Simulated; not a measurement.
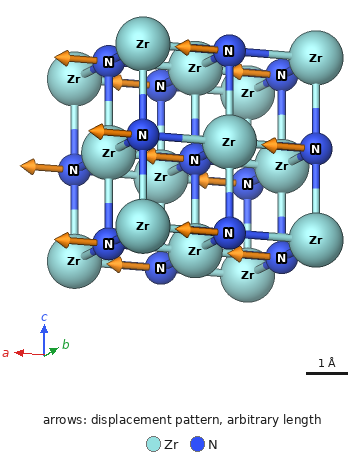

One vibrational mode of a crystal of ZrN relaxed at −1 GPa at the zone centre. The orange arrows give the relative displacements of the atoms. Style: ball-and-stick. Shown: the conventional cell (4 times the calculation's cell), from a free direction. Lengths and directions refer to the drawn axes.

Level of theory: DFT PBEsol, scalar-relativistic, plane waves, PAW.

Input file:
```yaml
crystal:
  lattice:
    - [0.0, 2.2793691761, 2.2793691761]
    - [2.2793691761, 0.0, 2.2793691761]
    - [2.2793691761, 2.2793691761, 0.0]
  atoms:
    - { symbol: Zr, position: [0.0, 0.0, 0.0] }
    - { symbol: "N", position: [0.5, 0.5, 0.5] }
basis:
  ecutwfc: 420
kpoints:
  mp_grid: { grid: [16, 16, 16] }
hamiltonian:
  xc: pbesol
scf:
  occupations: { method: fermi_dirac, width: 0.15 }
output:
  eigenvalues: true
phonons:
  method: dfpt
  eigenvectors: true
```

Command:
```bash
dft run input.yaml --threads 1 --pin off --max-ram 3072MiB --backend cpu --events-out ev --progress --plain --runs-dir out
```

The frequencies depend somewhat on the k-mesh and the smearing.

Q: What mode is this, and where does it lie in the spectrum?

A: This is the T₁u mode (triply degenerate; one member of the set is drawn) at 61.4 meV, the only optical level, infrared-active by symmetry. The N sublattice moves against the Zr sublattice, along a; it stretches short N–Zr bonds (2.28 Å); the kinetic energy is shared as N 87 %, Zr 13 %. In this calculation the crystal has no gap, so free carriers would screen its infrared response.

Time and hardware: the PBEsol phonon run behind this needed 30 s of wall time on one thread of Intel Xeon Platinum 8259CL (Skylake/Cascade Lake), with a peak memory of 0.71 GiB. The host was shared, so the time is rough. The program was a development build.
